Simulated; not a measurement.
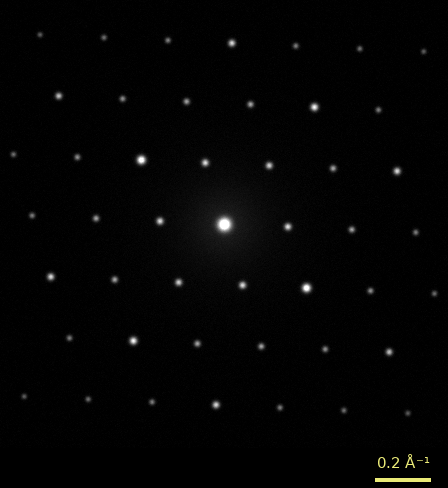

Kinematic zone-axis pattern, calculated for 300 keV electrons with B = 1 Å².

It belongs to PrMg3, space group Fm-3m (No. 225), a = 7.388 Å. Structure: the input geometry of an electronic-structure calculation (not necessarily at equilibrium).

**Determine the zone axis from the geometry of the pattern.**

The spots form a centred rectangular net with both shortest vectors at d = 4.27 Å, 70.5° apart. They index as -1 1 -1 and -1 1 1, so the zone axis is [110] (or an equivalent direction of <110>).

**Which reflections of this zone are missing, and why?**

The lattice centring (F) removes all reflections that break h + k = 2n, h + l = 2n.

The run behind this (8 atoms in its input, one SCF iteration) was stopped at its time limit after 15 min of wall time on 2 threads (processor not recorded). The program was a development build.
